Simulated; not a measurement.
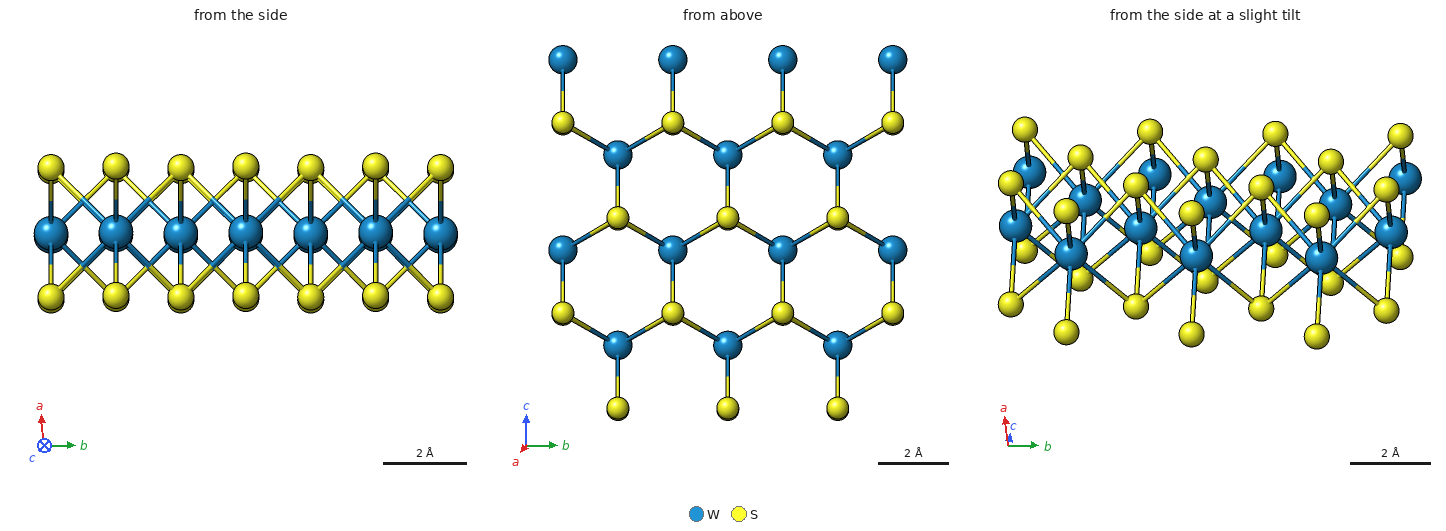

A ball-and-stick picture of a periodic sheet, seen from the side, from above and from the side at a slight tilt. The surface normal points up in side views; the vacuum is left out. 3×1 cells are drawn in the plane, with atoms at the edges repeated.

The cell holds 4 W, 8 S.

Q: What is exposed at the top and at the bottom?

A: The top face ends in S, the bottom face in S. The two faces are alike.

Q: How far does the slab extend along the normal?

A: About 3.2 Å from the lowest to the highest atom.

Q: What layers make up the slab, from top to bottom?

A: Three planes: S / W / S.

Provenance: a structure listed in the Materials Project. The crystal was then opened or pressed together across a cut. It went into a calculation with the program.

At this level of theory the run's own cell isn't at rest (forces up to 2.8 eV/Å), so its distances can differ from those at equilibrium, the more so the softer the solid.

Cost: a run of the PBEsol single point behind this (12 atoms in its input) needed 30 s of wall time on 2 threads of Intel Xeon 6975P-C (Granite Rapids), with a peak memory of 1.3 GiB. The host was shared, and the program was a development build.
